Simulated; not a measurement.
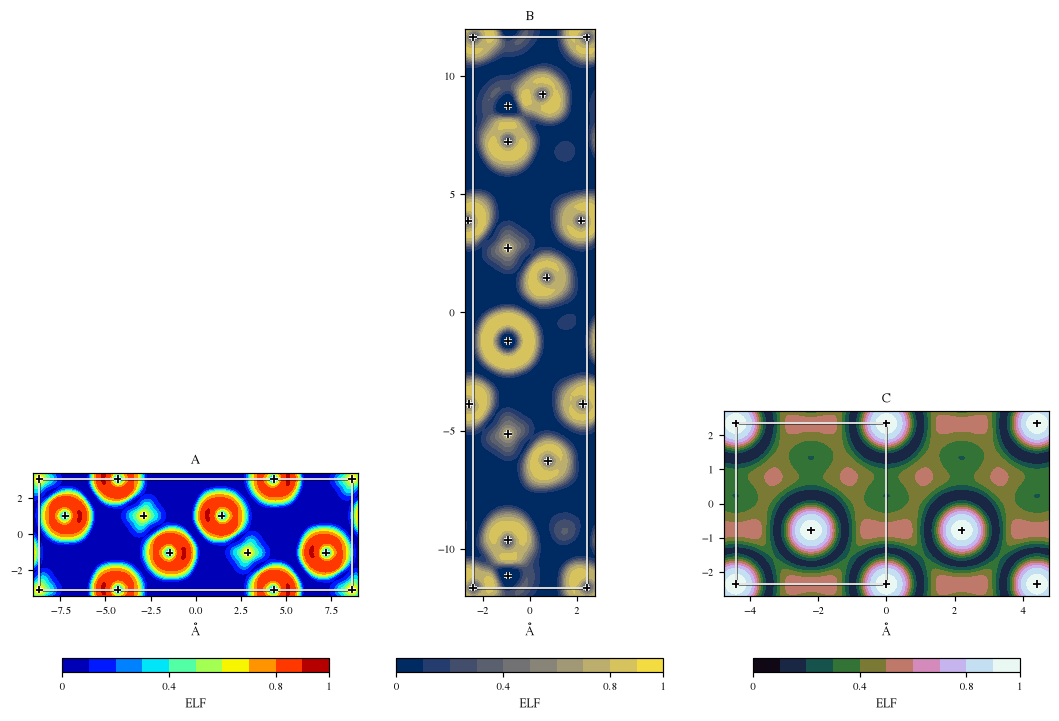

The electron localisation function of 3 systems, each on a plane through atoms (crosses mark nuclei in the plane).

All numbers below come from DFT, r2SCAN, PAW, plane waves, scalar-relativistic.

System 1: NiCl2, the (110) plane of the conventional cell. Space group R-3m; not relaxed (largest force 1.3 eV/Å); computed pressure about −6 GPa in this cell; spin-polarised.

```
Ni Cl
1.0
     3.54300    0.00000    0.00000
    -1.77150    3.06833    0.00000
     0.00000    0.00000   17.33499
Ni Cl
3 6
Direct
  0.00000 0.00000 0.00000
  0.66667 0.33333 0.33333
  0.33333 0.66667 0.66667
  0.00000 0.00000 0.25000
  0.66667 0.33333 0.58333
  0.33333 0.66667 0.91667
  0.66667 0.33333 0.08333
  0.33333 0.66667 0.41667
  0.00000 0.00000 0.75000
```

System 2: BaNi2P2O8, the (100) plane of the conventional cell. Space group R-3; not relaxed (largest force 0.6 eV/Å); computed without spin polarisation.

System 3: Cr, the (110) plane of the conventional cell. Space group P6₃/mmc; computed pressure about −15 GPa in this cell; spin-polarised.

> Match each panel to its system.

Panel A is system 1, NiCl2: the plane holds Ni and Cl. Ni–Cl (2.50 Å): the ELF peaks at about 0.90 in the valence shell of Cl, 0.8 Å from its nucleus, and is about 0.45 at the midpoint. Panel B is system 2, BaNi2P2O8: the plane holds O, Ni, Ba and P. P–O (1.50 Å): the ELF peaks at about 0.85 between the atoms. Panel C is system 3, Cr: the plane holds Cr. Cr–Cr (2.71 Å): the ELF is about 0.30 at the midpoint.

Cost: 3 timed runs behind this (inputs of 2 to 13 atoms) took 8.2 to 20 s of wall time each, on 2 threads of Arm Neoverse V1 or Arm Neoverse V2. Launch command: `dft run input.yaml --threads 2 --pin off --max-ram 5120MiB --backend cpu --events-out ev --progress --plain --runs-dir out`. The hosts were shared, so the times are rough. The program was a development build.
